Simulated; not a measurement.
A series of calculations on NiO₂

## 1. Relaxation

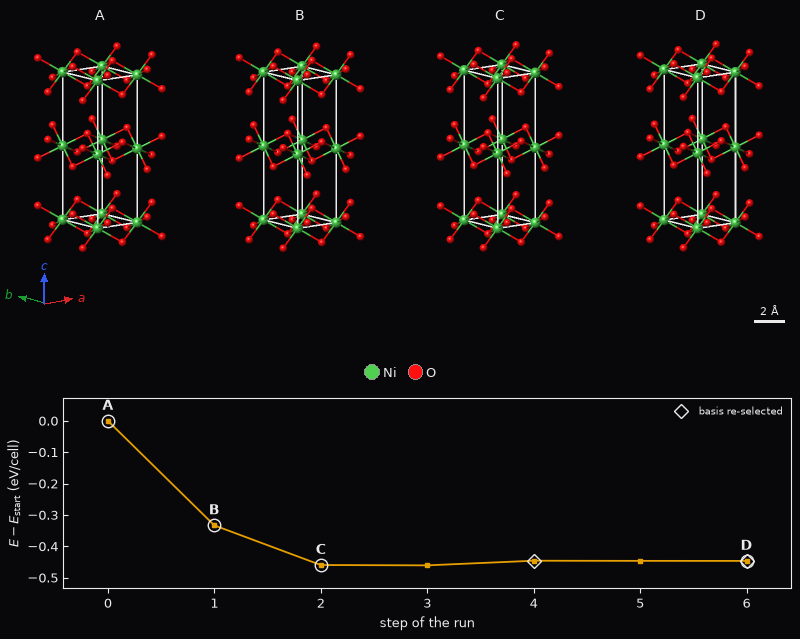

Frames of a relaxation of a crystal of NiO2 (set up in P6_3/mmc) (coarse preliminary run), marked on the history of the run. The picture is a ball-and-stick view of the cell of the calculation, seen from a free direction.

Computed with an electronic-structure code, DFT PBEsol, scalar-relativistic, plane waves, PAW.

Input file:
```yaml
crystal:
  lattice:
    - [2.9121517351, 0.0, 0.0]
    - [-1.4560758676, 2.5219973823, 0.0]
    - [0.0, 0.0, 10.55527]
  atoms:
    - { symbol: Ni, position: [0.0, 0.0, 0.0] }
    - { symbol: Ni, position: [0.0, 0.0, 0.5] }
    - { symbol: O, position: [0.66666667, 0.33333333, 0.089079] }
    - { symbol: O, position: [0.66666667, 0.33333333, 0.410921] }
    - { symbol: O, position: [0.33333333, 0.66666667, 0.910921] }
    - { symbol: O, position: [0.33333333, 0.66666667, 0.589079] }
basis:
  ecutwfc: 420
kpoints:
  mp_grid: { grid: [6, 6, 2] }
hamiltonian:
  xc: pbesol
scf:
  occupations: { method: gaussian, width: 0.1 }
output:
  forces: true
  stress: true
  eigenvalues: true
relax:
  adjacent_minimum: "off"
  f_tol: 0.05
  max_steps: 80
  cell: { stress_tol: 0.5 }
```

Command:
```bash
dft run input.yaml --threads 1 --pin off --max-ram 2560MiB --backend cpu --events-out ev --progress --plain --runs-dir out
```

Q: Describe the path.

A: The largest moves relative to the cell, 0.026 Å, are those of O3, O4, O5 and O6. O5 goes along +c. Ni stays in place. The volume changes by −6.8 %, with a = b 2.912 → 2.784 Å (−4.4 %), c 10.555 → 10.764 Å (+2.0 %). Among the contacts that change: Ni1–O3 1.926 → 1.858 Å. The space group stays P6_3/mmc (No. 194). Over 4 accepted moves (6 points after the start) the energy falls by 0.446 eV per cell of the calculation. Largest force component: 1 eV/Å at the start, 0.0019 eV/Å at the end. The pressure goes from −15.22 to 0.02 GPa. The SCF was repeated twice at an unchanged geometry on a basis and grid sized afresh for the cell, which shifted the energy by 14.7 meV per cell of the calculation at most. Energy changes below include the shifts from bases selected anew. From step 0 to 1: volume −4.8 %, energy −0.333 eV per cell of the calculation. From step 1 to 2: O atoms move most (0.03 Å), volume −3.3 %, energy −0.126 eV per cell of the calculation. From step 2 to 6: volume +1.1 %, energy +13.1 meV per cell of the calculation.

| step | E − E(0), meV/atom | largest force component, eV/Å | pressure, GPa | volume, Å³/atom | note |
| --- | --- | --- | --- | --- | --- |
| 0 | 0.00 | 1.0346 | -15.22 | 12.920 |  |
| 1 | -55.50 | 0.7411 | -8.78 | 12.305 |  |
| 2 | -76.57 | 0.1110 | 1.98 | 11.904 |  |
| 3 | -76.74 | 0.0234 | -0.12 | 12.042 |  |
| 4 | -74.29 | 0.0234 | -0.44 | 12.042 | same geometry, new basis |
| 5 | -74.37 | 0.0018 | 0.02 | 12.041 |  |
| 6 | -74.39 | 0.0019 | 0.02 | 12.041 | same geometry, new basis |

Limits of the set-up: without a dispersion correction the spacing of layers or molecules that only dispersion holds together is unreliable.

## 2. Scan

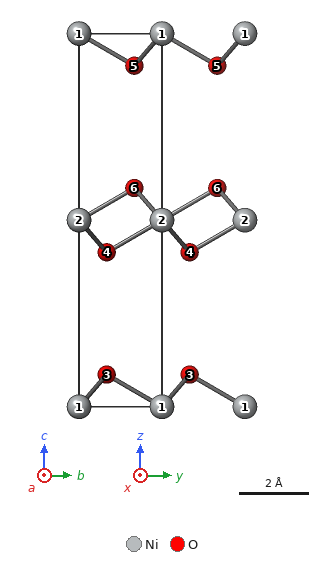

Crystalline NiO₂ (P6_3/mmc): the ratio of the cell's length along z to its lengths across, counted as 1 for the reference, is changed at fixed volume (a c/a path), with the atoms kept at their fractional coordinates. x, y and z are the Cartesian axes of the input. The picture shows the reference cell. The picture is a ball-and-stick view of the cell of the calculation, repeated 2 × 2 × 1 with one cell outlined, seen along the a axis.

These are results of DFT PBEsol, scalar-relativistic, plane waves, PAW, not measurements. (plane-wave cutoff 420 eV; k-point mesh 12 × 12 × 4; occupations gaussian; smearing width 0.05 eV; no spin polarisation). Energies (free energies at the smearing named) are counted from the relaxed crystal.

The input:
```yaml
crystal:
  lattice:
    - [2.7833395248, 0.0, 0.0]
    - [-1.3916697624, 2.4104427359, 0.0]
    - [0.0, 0.0, 10.8430490062]
  atoms:
    - { symbol: Ni, position: [0.0, 0.0, 0.0] }
    - { symbol: Ni, position: [0.0, 0.0, 0.5] }
    - { symbol: O, position: [0.6666666667, 0.3333333333, 0.0860929541] }
    - { symbol: O, position: [0.6666666667, 0.3333333333, 0.4139070459] }
    - { symbol: O, position: [0.3333333333, 0.6666666667, 0.9139070459] }
    - { symbol: O, position: [0.3333333333, 0.6666666667, 0.5860929541] }
basis:
  ecutwfc: 420
kpoints:
  mp_grid: { grid: [12, 12, 4] }
hamiltonian:
  xc: pbesol
scf:
  occupations: { method: gaussian, width: 0.05 }
output:
  forces: true
  stress: true
  eigenvalues: true
```

Launched with:
```bash
dft run input.yaml --threads 1 --pin off --max-ram 2560MiB --backend cpu --events-out ev --progress --plain --runs-dir out
```

### What energies does the calculation give (the relative ratio: 0.80, 0.85, 0.92, 0.96, 1.00, 1.05, 1.10, 1.20, 1.30)?

```
axial ratio over its reference value  energy change (meV/atom)
                                0.80                     142.0
                                0.85                      78.0
                                0.92                      21.4
                                0.96                       5.3
                                1.00                       0.0
                                1.05                       7.7
                                1.10                      29.8
                                1.20                     112.3
                                1.30                     237.3
```

Of the computed points the lowest is at the relative ratio 1.00, 0.0 meV/atom. The end points stand at 142.0 meV/atom (0.80) and 237.3 meV/atom (1.30). The distortion keeps the space group P6_3/mmc. At the relative ratio 1.30 the cell of the drawing goes a 2.783 → 2.550 Å, b 2.783 → 2.550 Å, c 10.843 → 12.916 Å.

Limits of the set-up: without a dispersion correction the spacing of layers or molecules that only dispersion holds together is unreliable.

## 3. Scan

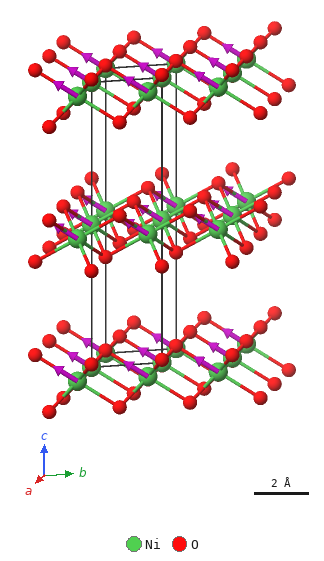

A scan of solid NiO$_{2}$ (P6_3/mmc): the whole Ni sublattice is shifted rigidly, towards the nearest copy of atom 3 (O) at 1.858 Å, all else fixed. The picture shows the reference cell. The purple arrows give the direction of positive displacement. A ball-and-stick model of the cell of the calculation, repeated 2 × 2 × 1 with one cell outlined, seen slightly off an axis.

Level of theory: DFT PBEsol, scalar-relativistic, plane waves, PAW. Settings: plane-wave cutoff 420 eV; k-point mesh 12 × 12 × 4; occupations gaussian; smearing width 0.05 eV; no spin polarisation. Energies (free energies at the smearing named) are counted from the relaxed crystal.

Input file:
```yaml
crystal:
  lattice:
    - [2.7833395248, 0.0, 0.0]
    - [-1.3916697624, 2.4104427359, 0.0]
    - [0.0, 0.0, 10.8430490062]
  atoms:
    - { symbol: Ni, position: [0.0, 0.0, 0.0] }
    - { symbol: Ni, position: [0.0, 0.0, 0.5] }
    - { symbol: O, position: [0.6666666667, 0.3333333333, 0.0860929541] }
    - { symbol: O, position: [0.6666666667, 0.3333333333, 0.4139070459] }
    - { symbol: O, position: [0.3333333333, 0.6666666667, 0.9139070459] }
    - { symbol: O, position: [0.3333333333, 0.6666666667, 0.5860929541] }
basis:
  ecutwfc: 420
kpoints:
  mp_grid: { grid: [12, 12, 4] }
hamiltonian:
  xc: pbesol
scf:
  occupations: { method: gaussian, width: 0.05 }
output:
  forces: true
  stress: true
  eigenvalues: true
  write_density: true
  write_potential: true
  elf: true
  volumetric_format: npy
```

Run as
```bash
dft run input.yaml --threads 1 --pin off --max-ram 2560MiB --backend cpu --events-out ev --progress --plain --runs-dir out
```

### Predict the energy profile (the displacement: −0.300, −0.150, 0.000, 0.075, 0.225 Å).

| displacement (Å) | ΔE (eV/cell) |
| --- | --- |
| −0.300 | 2.57 |
| −0.150 | 0.62 |
| 0.000 | 0.00 |
| 0.075 | 0.15 |
| 0.225 | 1.41 |

The lowest computed point lies at the displacement 0.00 Å (0.00 eV/cell). A fit over the points gives a curvature at zero of about 56 eV/Å² per cell. At the highest point the shortest interatomic distance is 1.56 Å, against 1.86 Å in the reference. The distortion takes the space group from P6_3/mmc to Cm.

As a plot:

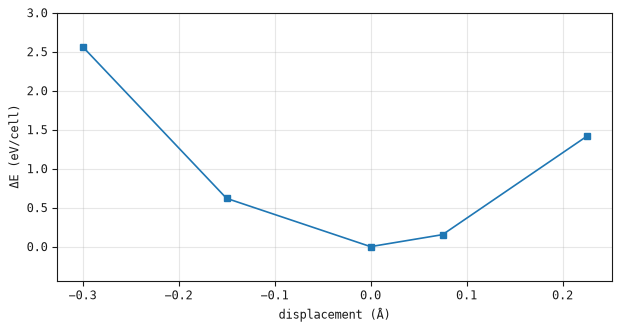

Limits of the set-up: without a dispersion correction the spacing of layers or molecules that only dispersion holds together is unreliable.

Wall times with 6 atoms in the input, where recorded: PBEsol single point (14 runs), 18 s to 2.6 min each; PBEsol cell relaxation, 56 s. They ran on one thread of Intel Xeon at 2.5 GHz (Skylake/Cascade Lake). The times give a sense of scale, and aren't a controlled comparison. The hosts were shared, and the program was a development build.
